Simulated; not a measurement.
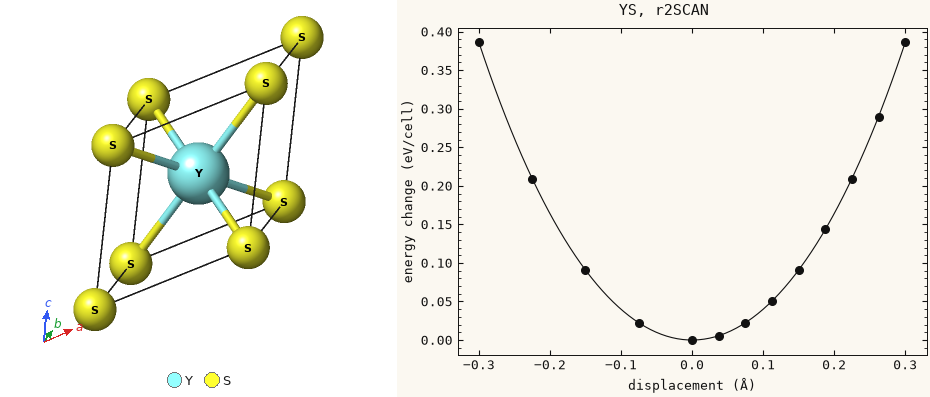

Computed with an electronic-structure code: all atoms of one element of a crystal moved along a line, all else fixed, by plane-wave density functional theory with PAW datasets, free energies less that of the undisturbed cell; scalar-relativistic. Level: r2SCAN, no spin polarisation.

| setting | value |
| --- | --- |
| wave cutoff | 500 eV |
| k mesh | 16×16×16 |
| occupations | Gaussian |
| smearing width | 0.15 eV |
| k shift | (0, 0, 0) (mesh steps) |
| start | as given |
| moved element | Y |
| direction | (0, 0, −1) (Cartesian unit vector) |

The given structure:
```yaml
crystal:
  lattice:
    - [0.00000, 2.74365, 2.74365]
    - [2.74365, 0.00000, 2.74365]
    - [2.74365, 2.74365, 0.00000]
  atoms:
    - { symbol: Y, position: [0.50000, 0.50000, 0.50000] }
    - { symbol: S, position: [0.00000, 0.00000, 0.00000] }
```

Caption: Energy change against displacement for YS, space group Fm-3m (No. 225). The cell is drawn beside the plot.

The points at displacement −0.225, −0.075, 0.15 and 0.3 follow from computed ones by symmetry.

The energy rises on both sides of the starting structure, which is therefore the lowest of these points. The energy change is 0.3860 eV/cell at displacement −0.3000 Å and 0.3860 eV/cell at 0.3000 Å; the lowest computed point is at displacement 0.0000 Å (0.0000 eV/cell), in a single well. The harmonic force constant k (E = k x²/2 near the start) is 7.91 eV/Å².

Caveats: no spin polarisation, a magnetic state may lie lower; reference crystal is not relaxed.

Time and hardware: 9 of the runs behind this (r2SCAN single point; inputs of 2 atoms) needed 10 to 52 s of wall time each (median 37 s), on one thread of Arm Neoverse V1. Launch command: `dft run input.yaml --threads 1 --pin off --max-ram 2560MiB --backend cpu --events-out ev --progress --plain --runs-dir out`. The hosts were shared, and the program was a development build.
